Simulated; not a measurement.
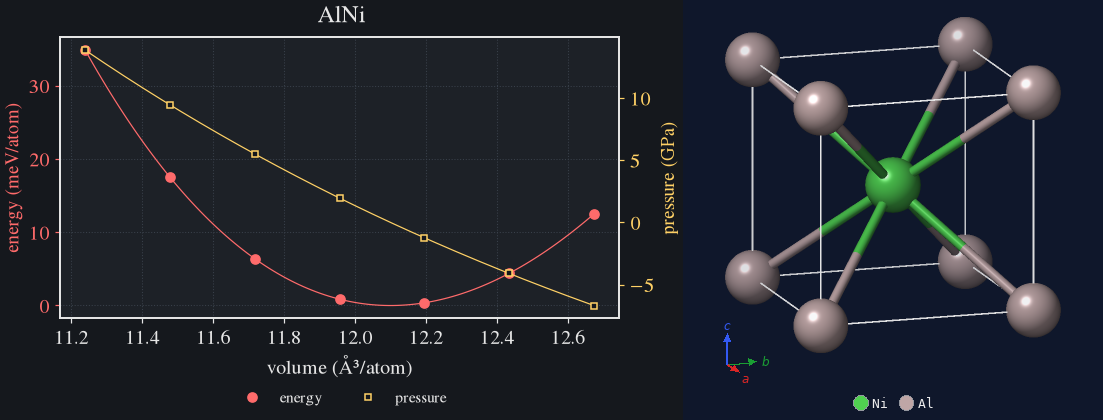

Energy and pressure against volume for AlNi, space group Pm-3m (No. 221). The conventional cell is drawn beside the plot.

A third-order Birch–Murnaghan fit gives V0 = 12.10 Å³/atom, B0 = 160 GPa and B′ = 4.3. The energy is 34.81 meV/atom at volume 11.24 Å³/atom and 12.50 meV/atom at 12.67 Å³/atom; the lowest computed point is at volume 12.20 Å³/atom (0.37 meV/atom). The pressure falls from 13.85 GPa at volume 11.24 Å³/atom to −6.69 GPa at 12.67 Å³/atom, and changes sign near 12.10 Å³/atom.

Method: plane-wave DFT, collinear spins; energies at scaled volumes of the given cell, shape and fractions fixed, counted from the fit's minimum, third-order Birch-Murnaghan fit. Level: PBE, collinear spin.

```tsv
setting	value
k mesh	9×9×9
occupations	Fermi–Dirac
smearing width	0.05 eV
potentials	built-in PAW
wave cutoff	420 eV
density cutoff	1680 eV
```

Cell as given: a = 2.881 Å, b = 2.881 Å, c = 2.881 Å, α = 90.00°, β = 90.00°, γ = 90.00°; 2 atoms.

A run of the PBE equation of state behind this (2 atoms in its input) took 18 s of wall time on one thread of Intel Xeon at 2.3 GHz. The host was shared, so the time is rough. The program was a development build.
